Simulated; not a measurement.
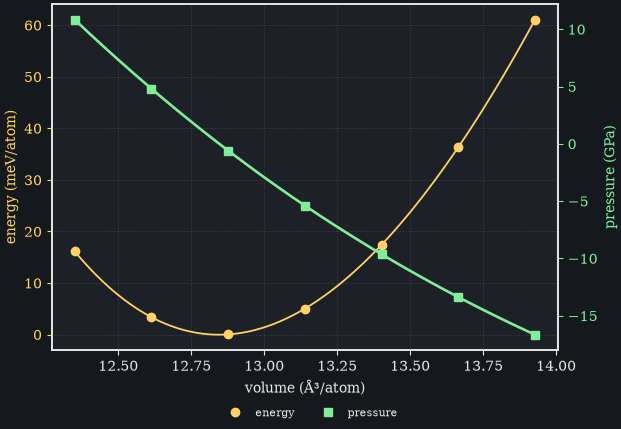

How it was computed, with an electronic-structure code: plane-wave DFT, collinear spins; energies at scaled volumes of the given cell, shape and fractions fixed, counted from the fit's minimum, third-order Birch-Murnaghan fit. Level: PBEsol, collinear spin.

```csv
setting,value
k mesh,10×10×8
occupations,Fermi–Dirac
smearing width,0.05 eV
potentials,built-in PAW
wave cutoff,420 eV
density cutoff,1680 eV
```

Starting cell:
```cif
data_structure
_symmetry_space_group_name_H-M 'P 1'
_symmetry_Int_Tables_number 1
_cell_length_a 2.7099
_cell_length_b 2.7099
_cell_length_c 3.5783
_cell_angle_alpha 90.000
_cell_angle_beta 90.000
_cell_angle_gamma 90.000
_cell_volume 26.28
loop_
_atom_site_label
_atom_site_type_symbol
_atom_site_fract_x
_atom_site_fract_y
_atom_site_fract_z
_atom_site_occupancy
Pt1 Pt 0.00000 0.00000 0.00000 1
Ni1 Ni 0.50000 0.50000 0.50000 1
```

Caption: Energy and pressure against volume for NiPt, space group P4/mmm (No. 123).

A third-order Birch–Murnaghan fit gives V0 = 12.85 Å³/atom, B0 = 252 GPa and B′ = 4.9. The energy is 16.16 meV/atom at volume 12.35 Å³/atom and 61.02 meV/atom at 13.93 Å³/atom; the lowest computed point is at volume 12.88 Å³/atom (0.05 meV/atom), in a single well. The pressure falls from 10.83 GPa at volume 12.35 Å³/atom to −16.65 GPa at 13.93 Å³/atom, and changes sign near 12.85 Å³/atom.

Note: spin-orbit coupling left out, heavy elements; the atomic fractions, and in a volume scan the shape, are frozen while scaling, which makes layered, chain and framework solids too stiff.

A run of the PBEsol equation of state behind this (2 atoms in its input) needed 85 s on one thread of Intel Xeon at 2.3 GHz. The host was shared, and the program was a development build.
